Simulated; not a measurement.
# Single-point calculation, with input and output: Ta16CuO32 (part 3 of 3)

Continued. System: Ta16CuO32 (defect cell, 49 atoms in the cell). Method: DFT PBE, scalar-relativistic, plane waves, PAW, spin-polarised; cutoff 420 eV, 2×2×2 k-mesh, Gaussian smearing of 0.05 eV, collinear spins. The structure derives from a Materials Project entry.

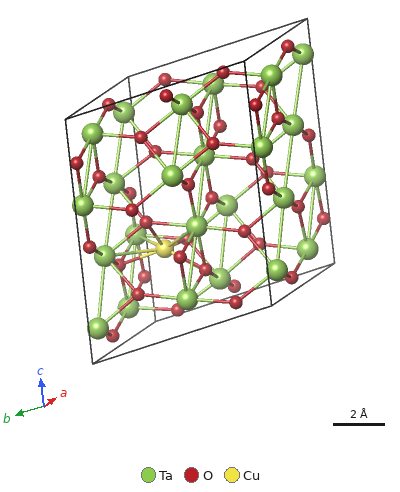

*The input geometry (ball-and-stick view of the cell of the calculation, seen at an oblique angle). An atom can appear more than once, as a periodic image.*

Output, continued:
```
  k-point 7 ↓: bands = ["-99.2962", "-56.7796", "-56.7740", "-56.6090", "-55.8717", "-55.8553", "-55.8420", "-55.8294", "-55.8293", "-55.8179", "-55.8158", "-55.8120", "-55.8066", "-55.8055", "-55.8011", "-55.7998", "-55.7742", "-55.7733", "-55.7725", "-55.7648", "-22.8782", "-22.8760", "-22.8681", "-22.8610", "-22.6280", "-22.6064", "-22.5911", "-22.5866", "-22.5826", "-22.5709", "-22.5630", "-22.5606", "-22.5575", "-22.5468", "-22.5434", "-22.5306", "-22.4967", "-22.4939", "-22.4926", "-22.4864",
      "-22.4586", "-22.4544", "-22.4451", "-22.4429", "-22.4340", "-22.4272", "-22.4205", "-22.4095", "-22.3815", "-22.3716", "-22.3677", "-22.3615", "-22.2831", "-22.2759", "-22.2750", "-22.2711", "-22.2674", "-22.2667", "-22.2616", "-22.2589", "-22.1765", "-22.1752", "-22.1735", "-22.1714", "-21.9834", "-21.9785", "-21.9738", "-21.9727", "-6.9598", "-6.8077", "-6.7884", "-6.7108", "-6.6563", "-6.6242", "-6.5314", "-6.5108", "-6.4349", "-6.3375", "-6.3335", "-6.2365",
      "-6.2288", "-6.2146", "-6.1975", "-6.1527", "-6.0921", "-6.0654", "-6.0630", "-6.0454", "-5.9873", "-5.9613", "-5.9544", "-5.9485", "-5.8979", "-5.8886", "-5.8574", "-5.8545", "-5.8342", "-5.8304", "-5.8151", "-5.8112", "5.3668", "5.4336", "5.5318", "5.5792", "5.6559", "5.6974", "5.7403", "5.7676", "5.7784", "5.7845", "5.8570", "5.8941", "5.9117", "5.9360", "5.9555", "5.9707", "6.0572", "6.0985", "6.3171", "6.4228",
      "6.4575", "6.4878", "6.5084", "6.5220", "6.5995", "6.6208", "6.6921", "6.7423", "6.7816", "6.7922", "6.7972", "6.8020", "6.8878", "6.9376", "6.9494", "6.9603", "6.9957", "7.0203", "7.0475", "7.0655", "7.1380", "7.1503", "7.1548", "7.1740", "7.1910", "7.2027", "7.2617", "7.2699", "7.3164", "7.3213", "7.3425", "7.3629", "7.3881", "7.3984", "7.7151", "7.7999", "7.8239", "7.8320", "7.8835", "7.9342",
      "8.0865", "8.1147", "8.1557", "8.3191", "8.4252", "8.4867", "8.5180", "8.5559", "8.6130", "8.6186", "8.6767", "8.7029", "8.7648", "8.8105", "8.9116", "9.0836", "9.1316", "9.2182", "9.2407", "9.2628", "9.3143", "9.3410", "9.3649", "9.3802", "9.4229", "9.5216", "9.5861", "9.6466", "9.7220", "9.7795", "9.8092", "9.8246", "9.8863", "9.8888", "10.0304", "10.0588", "10.4073", "10.9625", "11.0595", "11.0754",
      "11.8633", "12.9715", "12.9982", "13.0027", "13.0135", "14.0755", "14.1041", "14.2851", "14.3316", "14.3530", "14.3799", "14.4139", "14.4290", "14.4636", "14.4912", "14.6637", "14.6720", "14.7031", "14.7179", "14.7606", "14.8031", "14.8246", "14.8436", "14.8535", "14.8542", "14.9140", "14.9251", "15.2052", "15.3804", "15.4185", "15.4873", "15.8223", "15.8833", "15.8974", "15.9808", "16.0198", "16.0387", "16.0595", "16.0814", "16.2514",
      "16.2602", "16.2629", "16.2705", "16.5974", "16.7896", "17.2402", "17.8706", "17.9028", "17.9056", "17.9193", "18.3133", "18.4232", "18.4461", "18.4905", "18.5250", "18.6330", "18.6578", "18.6829", "18.7127"]
--- Löwdin populations: 49 sites ---
  site symbol       q [e]    m [muB]
     0     Ta     11.5952     0.0000
     1     Ta     11.6021     0.0000
     2     Ta     11.5960     0.0000
     3     Ta     11.6552     0.0000
     4     Ta     11.5833     0.0000
     5     Ta     11.5807    -0.0000
     6     Ta     11.5926    -0.0000
     7     Ta     11.6734     0.0000
     8     Ta     11.5896     0.0000
     9     Ta     11.5886    -0.0000
    10     Ta     11.6648    -0.0000
    11     Ta     11.5801     0.0000
    12     Ta     11.5976     0.0000
    13     Ta     11.6043     0.0000
    14     Ta     11.6693     0.0000
    15     Ta     11.5844     0.0000
    16      O      6.6613    -0.0000
    17      O      6.6585     0.0000
    18      O      6.6702    -0.0000
    19      O      6.6373     0.0000
    20      O      6.6673    -0.0000
    21      O      6.6591    -0.0000
    22      O      6.6777    -0.0000
    23      O      6.7113    -0.0000
    24      O      6.6619     0.0000
    25      O      6.6811     0.0000
    26      O      6.6639    -0.0000
    27      O      6.7085    -0.0000
    28      O      6.6656    -0.0000
    29      O      6.6547    -0.0000
    30      O      6.6622    -0.0000
    31      O      6.6453    -0.0000
    32      O      6.6613    -0.0000
    33      O      6.6647    -0.0000
    34      O      6.6523    -0.0000
    35      O      6.7101    -0.0000
    36      O      6.6832    -0.0000
    37      O      6.6633    -0.0000
    38      O      6.6456     0.0000
    39      O      6.6620     0.0000
    40      O      6.6600    -0.0000
    41      O      6.6711     0.0000
    42      O      6.7105    -0.0000
    43      O      6.6575    -0.0000
    44      O      6.6687    -0.0000
    45      O      6.6757     0.0000
    46      O      6.6420    -0.0000
    47      O      6.6581     0.0000
    48     Cu     18.1568     0.0000
  spilling = 0.004091 (of n_electrons = 419.000000)
--- Bader charges: 49 sites ---
  site symbol  charge [e]  shift [e]    m [muB]
     0     Ta      2.4647     0.0034     0.0000
     1     Ta      2.4621     0.0033     0.0000
     2     Ta      2.4559     0.0032     0.0000
     3     Ta      2.4223     0.0033     0.0000
     4     Ta      2.4825     0.0035     0.0000
     5     Ta      2.4914     0.0036     0.0000
     6     Ta      2.4852     0.0035     0.0000
     7     Ta      2.3899     0.0030     0.0000
     8     Ta      2.4746     0.0035     0.0000
     9     Ta      2.4719     0.0033     0.0000
    10     Ta      2.4067     0.0031     0.0000
    11     Ta      2.4886     0.0035     0.0000
    12     Ta      2.4569     0.0033     0.0000
    13     Ta      2.4636     0.0034     0.0000
    14     Ta      2.3973     0.0031     0.0000
    15     Ta      2.4906     0.0035     0.0000
    16      O     -1.2509     0.0018     0.0000
    17      O     -1.2438     0.0017     0.0000
    18      O     -1.2532     0.0017     0.0000
    19      O     -1.2389     0.0022     0.0000
    20      O     -1.2513     0.0017     0.0000
    21      O     -1.2497     0.0019     0.0000
    22      O     -1.2544     0.0015     0.0000
    23      O     -1.2526     0.0019     0.0000
    24      O     -1.2518     0.0018     0.0000
    25      O     -1.2604     0.0015     0.0000
    26      O     -1.2475     0.0017     0.0000
    27      O     -1.2513     0.0018     0.0000
    28      O     -1.2470     0.0017     0.0000
    29      O     -1.2454     0.0020     0.0000
    30      O     -1.2481     0.0018     0.0000
    31      O     -1.2444     0.0021     0.0000
    32      O     -1.2511     0.0019     0.0000
    33      O     -1.2479     0.0017     0.0000
    34      O     -1.2449     0.0020     0.0000
    35      O     -1.2512     0.0019     0.0000
    36      O     -1.2599     0.0015     0.0000
    37      O     -1.2454     0.0017     0.0000
    38      O     -1.2440     0.0021     0.0000
    39      O     -1.2495     0.0018     0.0000
    40      O     -1.2515     0.0019     0.0000
    41      O     -1.2524     0.0016     0.0000
    42      O     -1.2517     0.0019     0.0000
    43      O     -1.2476     0.0019     0.0000
    44      O     -1.2527     0.0017     0.0000
    45      O     -1.2551     0.0015     0.0000
    46      O     -1.2422     0.0022     0.0000
    47      O     -1.2425     0.0018     0.0000
    48     Cu      0.6762     0.0040     0.0000
  estimated error of the sums over rays = 4.0e-4 e
```

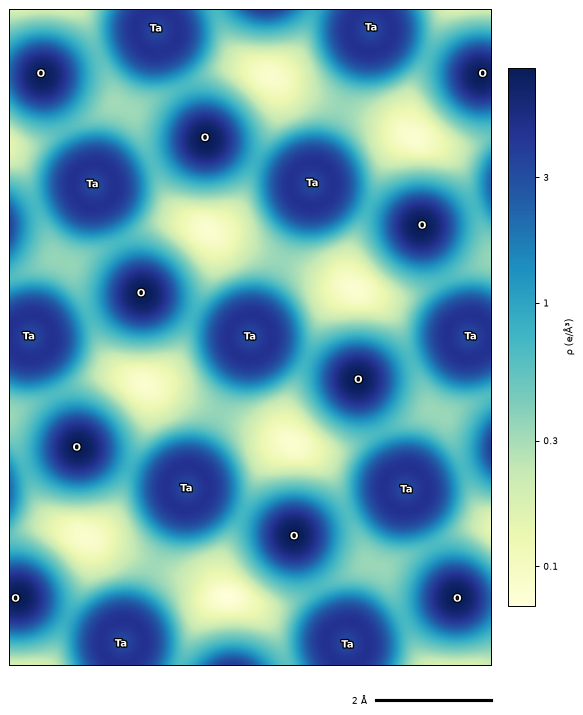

*Valence electron density on the (010) plane of the calculation cell.*

The section cuts through Ta and O sites. Ta–O (1.98 Å): ρ at the midpoint is about 0.9 e/Å³. Ta–Ta (2.85 Å): ρ at the midpoint is about 0.35 e/Å³. Ta–O (2.02 Å): the density is about 0.8 e/Å³ at the midpoint. Ta–O (2.04 Å): ρ at the midpoint is about 0.77 e/Å³. Ta–O (2.09 Å): ρ at the midpoint is about 0.67 e/Å³. Away from the nuclei the density in this plane falls to 0.07 e/Å³ at its lowest. The plotted fields are those of the smooth pseudo-waves, so they aren't physical inside the PAW spheres.

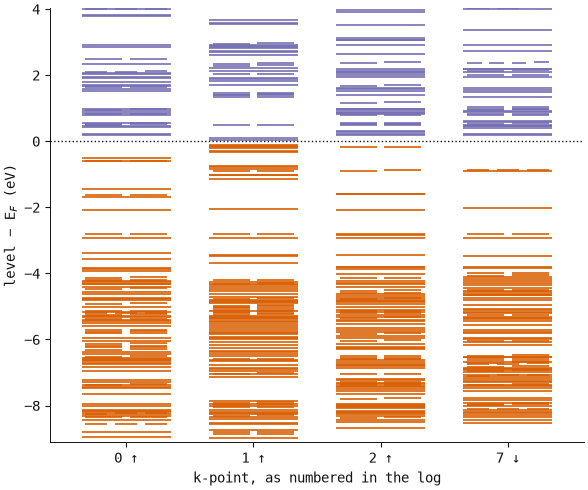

*Kohn–Sham levels near the Fermi level (dotted) at the few k-points that the log prints; levels within 0.02 eV of each other stand side by side.*

The system is metallic on the full mesh.

The run was set up as follows.

Input file:
```yaml
crystal:
  lattice:
    - [5.007146, -5.007146, -2.876101]
    - [-5.007146, -5.007146, 2.876101]
    - [-5.007146, 5.007146, -8.628303]
  atoms:
    - { symbol: Ta, position: [0.8752768501, -0.0009476931, 0.8751720442] }
    - { symbol: Ta, position: [0.6257660888, 0.0037927964, 0.6299403169] }
    - { symbol: Ta, position: [0.3764506674, 0.5002131434, 0.8758671627] }
    - { symbol: Ta, position: [0.3685721749, 0.0043114843, 0.3781420247] }
    - { symbol: Ta, position: [0.123450071, -0.004965445, 0.1232135479] }
    - { symbol: Ta, position: [0.1261404842, 0.5033124165, 0.6285421624] }
    - { symbol: Ta, position: [0.8768469791, 0.4999419095, 0.3758270735] }
    - { symbol: Ta, position: [0.6287654459, 0.4920009771, 0.1186349072] }
    - { symbol: Ta, position: [0.3748122931, -0.0014077993, 0.8752799886] }
    - { symbol: Ta, position: [0.1225018595, 0.0013387393, 0.6275482769] }
    - { symbol: Ta, position: [0.8822376766, 0.0105720447, 0.3780896674] }
    - { symbol: Ta, position: [0.8755103463, 0.4997108411, 0.8729193105] }
    - { symbol: Ta, position: [0.6241589366, 0.50053145, 0.6253195046] }
    - { symbol: Ta, position: [0.6265073513, 0.0008293235, 0.122889195] }
    - { symbol: Ta, position: [0.3696335595, 0.4904494767, 0.3775384894] }
    - { symbol: Ta, position: [0.1237126821, 0.4956692224, 0.1236655127] }
    - { symbol: O, position: [0.6591920966, -0.0024565687, 0.9449490245] }
    - { symbol: O, position: [0.4057631426, 0.0010345509, 0.6953639499] }
    - { symbol: O, position: [0.1618870333, 0.5009694114, 0.9488227858] }
    - { symbol: O, position: [0.1620354507, 0.0052145978, 0.4512077651] }
    - { symbol: O, position: [0.9140058289, 0.0008343825, 0.1979435059] }
    - { symbol: O, position: [0.9080712432, 0.5015723992, 0.6954132185] }
    - { symbol: O, position: [0.6573052559, 0.4966395784, 0.4451034544] }
    - { symbol: O, position: [0.4067786178, 0.4832204774, 0.1924367976], spin: 0.2 }
    - { symbol: O, position: [0.090116649, -0.0016925895, 0.8045945693] }
    - { symbol: O, position: [0.8356273164, 0.0018873134, 0.5516483763] }
    - { symbol: O, position: [0.5922228656, 0.5011800739, 0.8051485752] }
    - { symbol: O, position: [0.590769142, 0.0131541219, 0.3051170881], spin: 0.2 }
    - { symbol: O, position: [0.3436682575, 0.0003197025, 0.0554803347] }
    - { symbol: O, position: [0.3372536837, 0.499283517, 0.5550957175] }
    - { symbol: O, position: [0.0868780577, 0.4958725064, 0.3016929195] }
    - { symbol: O, position: [0.842616677, 0.496333658, 0.0514969799] }
    - { symbol: O, position: [0.9481977043, 0.7849309778, 0.9463771126] }
    - { symbol: O, position: [0.6948173653, 0.7876323061, 0.6961308752] }
    - { symbol: O, position: [0.4464503255, 0.2833909506, 0.9439838445] }
    - { symbol: O, position: [0.4382472368, 0.7860337703, 0.4524160503], spin: 0.2 }
    - { symbol: O, position: [0.1986445054, 0.7848065003, 0.1993477261] }
    - { symbol: O, position: [0.1932332378, 0.2886118676, 0.6981553067] }
    - { symbol: O, position: [0.9499860201, 0.2907177426, 0.448817679] }
    - { symbol: O, position: [0.7038516765, 0.2844962962, 0.1970851997] }
    - { symbol: O, position: [0.3030247889, 0.713632074, 0.8051428837] }
    - { symbol: O, position: [0.0502546183, 0.7139850538, 0.5525943675] }
    - { symbol: O, position: [0.8160067925, 0.7144388687, 0.3012039171], spin: 0.2 }
    - { symbol: O, position: [0.8071468228, 0.2144739972, 0.805423621] }
    - { symbol: O, position: [0.5503952241, 0.2153289618, 0.555566162] }
    - { symbol: O, position: [0.5579409751, 0.7123468354, 0.055952425] }
    - { symbol: O, position: [0.2977190114, 0.2103573383, 0.3027072658] }
    - { symbol: O, position: [0.0545890621, 0.2104123169, 0.0539697068] }
    - { symbol: Cu, position: [0.5632165797, 0.7475967191, 0.3133671318], spin: 0.2 }
magnetization:
  spin_polarized: true
basis:
  ecutwfc: 420
  fft_grid_basis: typed
kpoints:
  mp_grid: { grid: [2, 2, 2] }
hamiltonian:
  xc: pbe
  pseudopotentials: { kind: paw }
scf:
  occupations: { method: gaussian, width: 0.05 }
output:
  forces: true
  stress: false
  eigenvalues: true
  bader: true
  write_density: true
  volumetric_format: npy
  populations: true
```

Launch command:
```bash
dft run input.yaml --threads 4 --pin off --max-ram 10240MiB --backend cpu --events-out ev --progress --plain --runs-dir out
```

Summary:

```tsv
quantity	value
outcome	converged
electrons treated	419
free energy	−183740.1273 eV
Fermi energy	13.880 eV
gap on the k-point mesh	none (metallic)
net moment of the cell	0.00 μB
integrated absolute moment	0.00 μB
largest force (length of the vector)	0.032 eV/Å
hardware	4 threads of Intel Xeon (Granite Rapids), 32 GiB of memory available, shared host
wall time	2.7 min (CPU time 11 min)
peak memory	3.9 GiB
```

Notes:

Warnings of the run: starting moments were lost or changed. Spin–orbit coupling is left out, which matters for Ta.
